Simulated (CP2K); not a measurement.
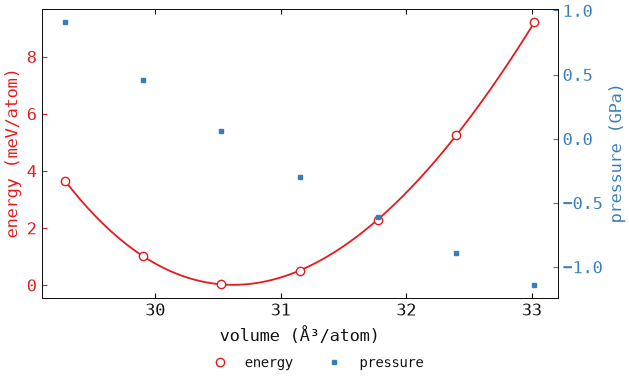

Caption: Energy and pressure against volume for KCl, space group Fm-3m (No. 225).

A third-order Birch–Murnaghan fit gives V0 = 30.62 Å³/atom, B0 = 18.2 GPa and B′ = 5.0. The energy is 3.65 meV/atom at volume 29.28 Å³/atom and 9.21 meV/atom at 33.02 Å³/atom; the lowest computed point is at volume 30.53 Å³/atom (0.02 meV/atom), and no other minimum shows. The pressure falls from 0.91 GPa at volume 29.28 Å³/atom to −1.14 GPa at 33.02 Å³/atom, and changes sign near 30.63 Å³/atom.

Method: DFT in Gaussian orbitals with a plane-wave density, no spin polarisation; energies at scaled volumes of the given cell, shape and fractions fixed, counted from the fit's minimum, third-order Birch-Murnaghan fit (CP2K 2026.2). Level: PBEsol.

- k mesh: 7×7×7
- occupations: Fermi–Dirac
- smearing width: 0.05 eV
- potentials: GTH PBE with UZH TZVP basis
- density cutoff: 6123 eV
- program settings: ngrids 4, basis sets K TZVP-MOLOPT-PBE-GTH-q9, basis sets Cl TZVP-MOLOPT-PBE-GTH-q7, cutoff ry 450 Ry, rel cutoff ry 60 Ry

Cell as given: a = 4.450 Å, b = 4.450 Å, c = 4.450 Å, α = 60.00°, β = 60.00°, γ = 60.00°; 2 atoms.

Cost: the PBEsol equation of state behind this (2 atoms in its input) took 4.1 min of wall time on one thread of Arm Neoverse V1. The host was shared, so the time is rough.
